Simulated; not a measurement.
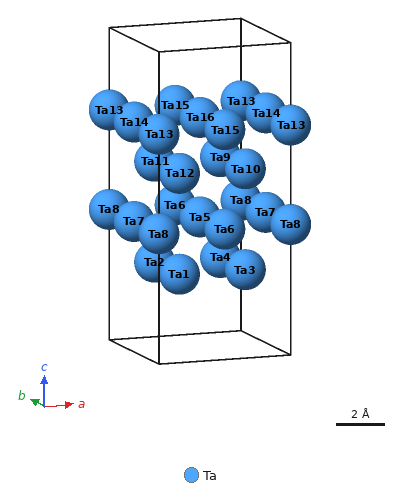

Figure 1. The input geometry (spheres-only view of the cell of the calculation, with the vacuum cut short, seen slightly off an axis; atoms are numbered from 1 in the order of the input). An atom can appear more than once, as a periodic image.

Single-point calculation, with input and output: Ta (part 1 of 2)

System: Ta (slab, 16 atoms in the cell).
Method: DFT, PBE, dispersion d3bj, plane waves, PAW, spin-polarised.

The structure derives from an entry of the Crystallography Open Database. Some settings of this run were made unusual or wrong on purpose. Figures and captions count atoms from 1; the log counts them from 0 in places.

### Input
```yaml
crystal:
  lattice:
    - [5.9136804081, 0.0, 0.0]
    - [0.0, 5.9136804081, 0.0]
    - [0.0, 0.0, 23.2724052775]
  atoms:
    - { symbol: Ta, position: [0.25, 0.25, 0.3652394284] }
    - { symbol: Ta, position: [0.25, 0.75, 0.3652394284] }
    - { symbol: Ta, position: [0.75, 0.25, 0.3652394284] }
    - { symbol: Ta, position: [0.75, 0.75, 0.3652394284] }
    - { symbol: Ta, position: [0.5, 0.5, 0.4550798095] }
    - { symbol: Ta, position: [0.5, 0.0, 0.4550798095] }
    - { symbol: Ta, position: [0.0, 0.5, 0.4550798095] }
    - { symbol: Ta, position: [0.0, 0.0, 0.4550798095] }
    - { symbol: Ta, position: [0.75, 0.75, 0.5504311157] }
    - { symbol: Ta, position: [0.75, 0.25, 0.5504311157] }
    - { symbol: Ta, position: [0.25, 0.75, 0.5504311157] }
    - { symbol: Ta, position: [0.25, 0.25, 0.5504311157] }
    - { symbol: Ta, position: [0.0, 0.0, 0.637706566] }
    - { symbol: Ta, position: [0.0, 0.5, 0.637706566] }
    - { symbol: Ta, position: [0.5, 0.0, 0.637706566] }
    - { symbol: Ta, position: [0.5, 0.5, 0.637706566] }
basis:
  ecutwfc: 420
kpoints:
  mp_grid: { grid: [5, 5, 1] }
hamiltonian:
  xc: pbe
  dispersion: d3bj
scf:
  occupations: { method: gaussian, width: 0.1 }
  max_iter: 75
output:
  forces: true
  eigenvalues: true
efield:
  axis: 3
  dipole_correction: true
  ramp_width: 0.04
magnetization:
  spin_polarized: true
  initial_magnetization: 7
```

Run on 2 threads of Intel Xeon (Granite Rapids), 32 GiB of memory available, shared host.

Launch command:
```bash
dft run input.yaml --threads 2 --pin off --max-ram 5120MiB --backend cpu --events-out ev --progress --plain --runs-dir out
```

### Log
```
Engine: dft, x86_64-unknown-linux-gnu
Pseudopotentials: kind: paw
Pseudopotential: Ta, paw, valence charge 13, recommended cutoff 420 eV (normal), Ta.paw
Functional definition: PBE
  parameter kappa = 0.804
  parameter beta = 0.06672455060314922
  exchange = pbe_x(kappa = kappa, mu = beta*pi^2/3)
  correlation = pbe_c(beta = beta)
Crystal: 16 atoms, lattice volume = 813.874 Å³
Basis set: ecut = 420 eV, 15809 PW (Γ), exchange–correlation on 80×80×320 points (8 copies of the dense FFT grid, shifted against one another)
Bands: 129, of which v1, the nominal top of the filled ones, is band 104 counted from 1 (103 counted from 0)
Symmetry: 32 space group operations
k-points: 6 of 25
Non-local potential: Ta, projectors of the file, l = 0: 3, l = 1: 2, l = 2: 2, l = 3: 1
PAW form: soft (Blöchl's): semilocal exchange-correlation on the pseudo side does not see the compensation charge
PAW one-centre angular grid: Ta, 590 points (default); XC on 64 Gauss nodes
Initial density: superposition of atomic densities (neutral atoms: chi_scale 0, normalization atom)
Starting moments: Σ|m| = 7 μB on 16 of 16 sites
Initial wavefunctions: pseudopotential atomic-orbital guess
Functional: x = pbe(κ = 0.804, μ = 0.2195149727645171), c = pbe(β = 0.06672455060314922)
SCF iter   1: F=—  HF=-158917.546389 eV  |F-HF|=—  |Δ(HF+E_count)|=         —  Δρ=1.91e-2 (↑1.85e-2 ↓1.91e-2)  dr2=1.07e2  dr2_m=6.08e-2  M=7.000 μB ∫|m|=7.000 μB  β_m=1.00  ethr=3.10e-3  p=-0.000 e·Å  D=-5.26e-6 V/Å  ΔV_dip=0.00 eV  dr2_dipole=5.88e-2  V_vac-E_F(+/−)=6.38/6.38 eV  ⟨swp⟩=9.4  Hψ=7715  notcnv=0
Mixer restart at iter 1: flushing history
efield: sawtooth ramp at fractional position 0.9815 (placed from the atoms, in the widest stretch of the axis that holds none; the zero of the levels goes with the place), width 0.0400; the density the first Hamiltonian is built on has a dipole p = -0.000 e·Å; the dipole correction subtracts the counter field D = -5.26e-6 V/Å, which shifts the + side's vacuum level by +0.00 eV against the − side's; the planar-averaged density in the ramp window peaks in size at 7.6e-6 e/Å³
preconditioner: auto → LDOS  [metal: Δε(μ)=0.019 eV  Ē_g=4.139 eV  σ=0.100 eV  W_gap=0.11  n_scr=132 (ndim 8)  ℏωp=11.6 eV  f_vac=0.538  D(μ)=23.44/eV (n_scr^D=156)]
spin=Collinear: LDOS preconditioning applied to the charge; magnetization (m = ρ↑ − ρ↓) channel mixes plain (no charge-response kernel on spin).
SCF iter   2: F=—  HF=-158912.783988 eV  |F-HF|=—  |Δ(HF+E_count)|=         —  Δρ=1.56e-2 (↑1.56e-2 ↓1.35e-2)  dr2=4.32e1  dr2_m=2.87e-1  M=1.571 μB ∫|m|=1.624 μB  β_m=0.30  ethr=3.10e-3  p=-0.016 e·Å  D=-3.61e-3 V/Å  ΔV_dip=0.08 eV  dr2_dipole=1.90e-2  V_vac-E_F(+/−)=5.84/5.75 eV  ⟨swp⟩=3.3  Hψ=2488  notcnv=0  defer=142
Mixer restart at iter 2: flushing history
density mixer auto → msr1: a metal under ldos (density of states about μ 2.10 of a free-electron gas's, 132 screened modes)
SCF iter   3: F=—  HF=-158910.337311 eV  |F-HF|=—  |Δ(HF+E_count)|=    2.45e0  Δρ=1.13e-2 (↑1.13e-2 ↓9.57e-3)  dr2=1.56e1  dr2_m=1.69e-1  M=1.284 μB ∫|m|=1.335 μB  β_m=0.56  ethr=3.10e-3  p=0.000 e·Å  D=7.14e-5 V/Å  ΔV_dip=-0.00 eV  dr2_dipole=7.62e-3  V_vac-E_F(+/−)=5.33/5.33 eV  ⟨swp⟩=2.6  Hψ=2009  notcnv=0  defer=142
SCF iter   4: F=—  HF=-158909.075464 eV  |F-HF|=—  |Δ(HF+E_count)|=    1.26e0  Δρ=3.00e-3 (↑3.00e-3 ↓2.78e-3)  dr2=1.15e-1  dr2_m=1.52e-2  M=0.422 μB ∫|m|=0.522 μB  β_m=0.71  ethr=3.10e-3  p=0.024 e·Å  D=5.26e-3 V/Å  ΔV_dip=-0.12 eV  dr2_dipole=1.90e-5  V_vac-E_F(+/−)=4.48/4.60 eV  ⟨swp⟩=3.1  Hψ=2435  notcnv=0  defer=161
SCF iter   5: F=—  HF=-158909.202403 eV  |F-HF|=—  |Δ(HF+E_count)|=   1.27e-1  Δρ=8.34e-4 (↑8.34e-4 ↓7.53e-4)  dr2=1.12e-2  dr2_m=1.42e-3  M=0.134 μB ∫|m|=0.198 μB  β_m=0.77  ethr=5.54e-5  p=0.013 e·Å  D=2.79e-3 V/Å  ΔV_dip=-0.06 eV  dr2_dipole=1.04e-4  V_vac-E_F(+/−)=4.54/4.60 eV  ⟨swp⟩=2.8  Hψ=2751  notcnv=0  defer=158
SCF iter   6: F=—  HF=-158909.209988 eV  |F-HF|=—  |Δ(HF+E_count)|=   7.58e-3  Δρ=1.79e-4 (↑1.79e-4 ↓1.68e-4)  dr2=3.78e-4  dr2_m=1.31e-4  M=0.036 μB ∫|m|=0.070 μB  β_m=0.77  ethr=5.37e-6  p=0.015 e·Å  D=3.45e-3 V/Å  ΔV_dip=-0.08 eV  dr2_dipole=2.44e-5  V_vac-E_F(+/−)=4.48/4.56 eV  ⟨swp⟩=3.5  Hψ=2763  notcnv=0  defer=158
SCF iter   7: F=—  HF=-158909.210428 eV  |F-HF|=—  |Δ(HF+E_count)|=   4.40e-4  Δρ=7.68e-5 (↑7.59e-5 ↓7.68e-5)  dr2=5.07e-5  dr2_m=3.24e-5  M=0.017 μB ∫|m|=0.037 μB  β_m=0.89  ethr=1.82e-7  p=0.014 e·Å  D=3.01e-3 V/Å  ΔV_dip=-0.07 eV  dr2_dipole=7.33e-6  V_vac-E_F(+/−)=4.48/4.56 eV  ⟨swp⟩=2.8  Hψ=2932  notcnv=0  defer=158
SCF iter   8: F=—  HF=-158909.210540 eV  |F-HF|=—  |Δ(HF+E_count)|=   1.12e-4  Δρ=3.29e-5 (↑3.29e-5 ↓2.76e-5)  dr2=3.11e-5  dr2_m=4.78e-6  M=0.006 μB ∫|m|=0.014 μB  β_m=0.83  ethr=2.44e-8  p=0.015 e·Å  D=3.24e-3 V/Å  ΔV_dip=-0.08 eV  dr2_dipole=8.56e-6  V_vac-E_F(+/−)=4.48/4.56 eV  ⟨swp⟩=3.0  Hψ=3044  notcnv=0  defer=158
SCF iter   9: F=—  HF=-158909.210549 eV  |F-HF|=—  |Δ(HF+E_count)|=   9.58e-6  Δρ=1.06e-5 (↑1.06e-5 ↓9.72e-6)  dr2=1.58e-6  dr2_m=6.56e-7  M=0.002 μB ∫|m|=0.006 μB  β_m=0.88  ethr=1.49e-8  p=0.014 e·Å  D=3.10e-3 V/Å  ΔV_dip=-0.07 eV  dr2_dipole=1.56e-7  V_vac-E_F(+/−)=4.48/4.55 eV  ⟨swp⟩=2.9  Hψ=3042  notcnv=0  defer=158
SCF iter  10: F=—  HF=-158909.210551 eV  |F-HF|=—  |Δ(HF+E_count)|=   1.72e-6  Δρ=4.17e-6 (↑3.27e-6 ↓4.17e-6)  dr2=3.16e-7  dr2_m=5.63e-8  M=0.001 μB ∫|m|=0.002 μB  β_m=0.79  ethr=7.57e-10  p=0.014 e·Å  D=3.13e-3 V/Å  ΔV_dip=-0.07 eV  dr2_dipole=2.66e-8  V_vac-E_F(+/−)=4.48/4.55 eV  ⟨swp⟩=3.0  Hψ=2753  notcnv=0  defer=158
SCF iter  11: F=—  HF=-158909.210551 eV  |F-HF|=—  |Δ(HF+E_count)|=   1.56e-7  Δρ=1.18e-6 (↑1.14e-6 ↓1.18e-6)  dr2=1.03e-8  dr2_m=6.08e-9  M=0.000 μB ∫|m|=0.001 μB  β_m=0.90  ethr=1.52e-10  p=0.014 e·Å  D=3.12e-3 V/Å  ΔV_dip=-0.07 eV  dr2_dipole=2.16e-11  V_vac-E_F(+/−)=4.48/4.55 eV  ⟨swp⟩=3.4  Hψ=3169  notcnv=0  defer=158
SCF iter  12: F=—  HF=-158909.210551 eV  |F-HF|=—  |Δ(HF+E_count)|=   3.85e-8  Δρ=3.40e-7 (↑2.98e-7 ↓3.40e-7)  dr2=3.66e-9  dr2_m=3.42e-10  M=-0.000 μB ∫|m|=0.000 μB  β_m=0.84  ethr=4.95e-12  p=0.014 e·Å  D=3.12e-3 V/Å  ΔV_dip=-0.07 eV  dr2_dipole=3.98e-12  V_vac-E_F(+/−)=4.48/4.55 eV  ⟨swp⟩=3.1  Hψ=3381  notcnv=0  defer=158
SCF iter  13: F=-158909.210551 eV  HF=-158909.210551 eV  |F-HF|=3.20e-10  |Δ(HF+E_count)|=  9.02e-10  Δρ=1.06e-7 (↑8.90e-8 ↓1.06e-7)  dr2=1.96e-10  dr2_m=4.35e-11  M=-0.000 μB ∫|m|=0.000 μB  ethr=1.76e-12  p=0.014 e·Å  D=3.12e-3 V/Å  ΔV_dip=-0.07 eV  dr2_dipole=3.04e-14  V_vac-E_F(+/−)=4.48/4.55 eV  ⟨swp⟩=30.8  Hψ=8048  notcnv=0
SCF 1 converged in 13 iterations: F = -158909.210551 eV  dr2 = 1.96e-10
  greatest PAW one-centre occupation: 0.999 electrons in one spin orbital (limit 2), on the Ta atom at site 15 (counted from 0), in its partial waves of l = 0
```

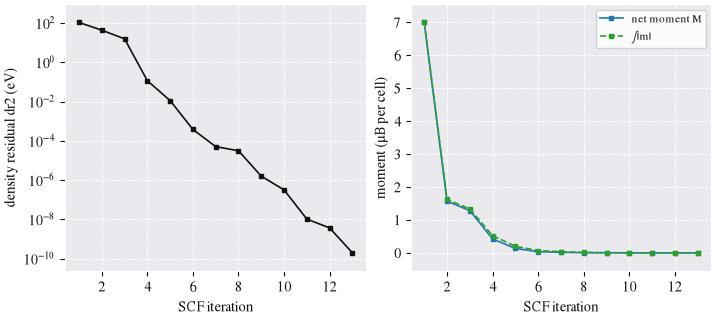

Figure 2. Convergence of the self-consistent field: density residual dr2 and magnetic moment against the SCF iteration. The residual falls at every step. The net moment goes from 7.0 to 0.0 μB per cell, and ∫|m| falls to zero.

```
the search or the solves at the SCF's close seem to have found levels that the self-consistency loop had missed (the run counts 4). By its estimate they hold under 1e-12 electrons; where the run keeps them, the occupations were computed again with them
WARN: the starting moments were not kept: the SCF closed with an absolute magnetisation of 4.6e-5 μB, where they sum to 7 μB in size (16 sites). That is at most 0.1 of that sum. Measured as dr2_m measures the in/out step, that magnetisation stands 3.6e-11 eV from none, at or under the dr2_threshold of 1.0e-7 eV: it is no larger than a step whose dr2_m would equal this threshold. The system may hold no moment; this SCF shows only that its start led to no more than that. To try another start: raise the starting moments (crystal.atoms[].spin, magnetization.per_species, magnetization.initial_magnetization, or on a non-collinear deck that types none of these the spinor_matrix: blocks that start its atoms; where the total moment is fixed, keep their sum and leave initial_magnetization as it is; typed ones take the place of any that the run laid by itself, positive ones on a crystal's lanthanoids without a Hubbard term where scf.initial_density.shell_occupations: [] is typed) or, if the notice of its spin-set hold's release reads "site moments contracting" or "site moments show no strong build", lengthen the hold (scf.mixing.spin_hold: { on: { confirm: 4 } }). Each may lead to a state that holds a moment. A second SCF, from the converged charge density, with the starting moments and any scf.initial_density.shell_occupations laid on it anew, would have followed, and was not run: the deck does not ask for one (magnetization.retry_lost_moments is false, the default). To let it run, set magnetization.retry_lost_moments: true and run the deck again, where that key's refused combinations let it; where memory then withholds it, that run's warning says so.
SCF converged after 13 iterations
Magnetization: -0.0000 μB (104.0000 up, 104.0000 down)
Absolute magnetization: 0.0000 μB (∫|ρ↑−ρ↓|, with the PAW one-centre terms)
Spin contamination: 0.0000 ħ² per cell (⟨S²⟩ above its minimum at these occupations)
Per-site moments (μB) at R_I (Å): [(1.4754064243666866e-6, 1.219696584170625), (1.4754064243666864e-6, 1.219696584170625), (1.4754064243666866e-6, 1.219696584170625), (1.4754064243666864e-6, 1.219696584170625), (-3.8369777455738825e-6, 1.219696584170625), (-3.8369777455738825e-6, 1.219696584170625), (-3.8369777455738825e-6, 1.219696584170625), (-3.8369777455738825e-6, 1.219696584170625), (-2.3385468739507752e-6, 1.2024115615438986), (-2.3385468739507752e-6, 1.2024115615438986), (-2.3385468739507752e-6, 1.2024115615438986), (-2.3385468739507752e-6, 1.2024115615438986), (1.4637669010317653e-7, 1.2024115615438986), (1.4637669010317648e-7, 1.2024115615438986), (1.4637669010317648e-7, 1.2024115615438986), (1.4637669010317648e-7, 1.2024115615438986)]
Free energy (F): -158909.210551 eV
Harris-Foulkes:  -158909.210551 eV  (|F-HF|=3.20e-10)
Internal energy: -158909.139680 eV  (E = F + TS)
E sigma→0 (E₀):  -158909.175115 eV
Entropy (-TS):   -0.070871 eV (-4.429 meV/atom)
Fermi energy:    4.085262 eV
Dipole field:    D = 0.003119 V/Å  (p = 0.014030 e·Å, saw-weighted, corrected)
Work function:   Φ+ = 4.4819 eV   Φ− = 4.5545 eV
Levels:          The Fermi level and band energies are counted from a zero that moves with the ramp; work functions are not
```
